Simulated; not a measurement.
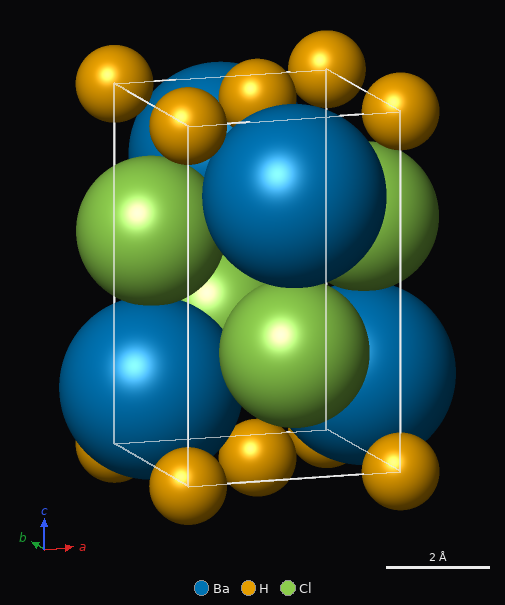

The structure above is drawn in space-filling style and viewed slightly off an axis. The conventional unit cell is drawn as a box. Cell: a = 4.39 Å, b = 4.39 Å, c = 7.17 Å, α = 90.00°, β = 90.00°, γ = 90.00°.

Provenance: a structure as deposited in the Crystallography Open Database, scaled to 98.8 % of the listed volume; not relaxed. It was the input of a calculation with the program.

Q: Give a description of the structure.

A: It has the composition BaHCl. Its lattice is primitive tetragonal, its space group P4/nmm (No. 129). In terms of structure types, this is PbFCl type. The cell has 6 atoms, namely 2 Ba, 2 H, 2 Cl. Around each Ba lie five Cl and four H (about 3.1 to 3.3 Å to Cl, 2.7 Å to H). H is coordinated by four Ba in a tetrahedral arrangement at about 2.7 Å. The Cl atoms are each bonded to five Ba at about 3.1 to 3.3 Å.

Electronic-structure method: DFT, PAW plane waves, HSE06. Parameters: a basis cut at 420 eV, a 3×3×2 sampling of the Brillouin zone, Fermi-Dirac smearing of 0.1 eV, no spin polarisation.

Q: Metal or not?

A: An insulator at this level, with a gap of 4.34 eV on the k-mesh.

Q: Predict the Bader charges.

A: Ba +1.53 e; H -0.70 e; Cl -0.83 e.

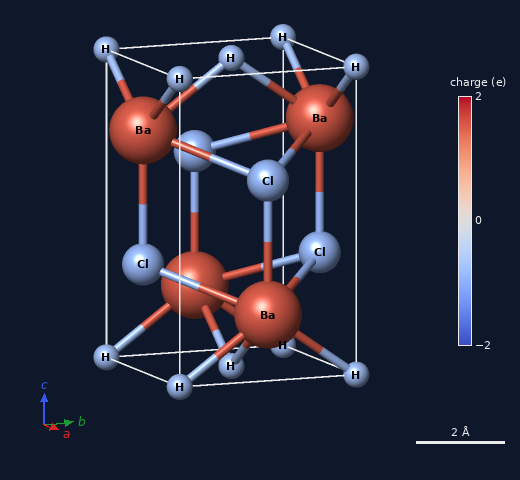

The atoms coloured by those charges. The run's cell of 6 atoms is drawn.

Q: Is the structure relaxed at this level of theory?

A: No. The largest force is 0.38 eV/Å, on Ba. The pressure is 0.6 GPa, so the cell would expand. The stress isn't hydrostatic: its largest component is 1.1 GPa in size.

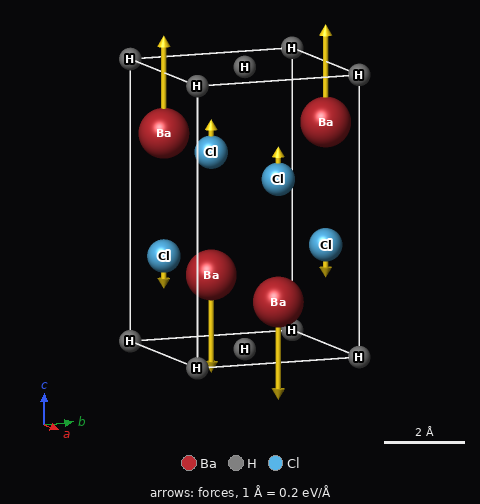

The forces as arrows. The run's cell of 6 atoms is drawn.

Cost: the run behind this (6 atoms in its input) took 32 s (wall time) on 2 threads (processor not recorded). The program was a development build.
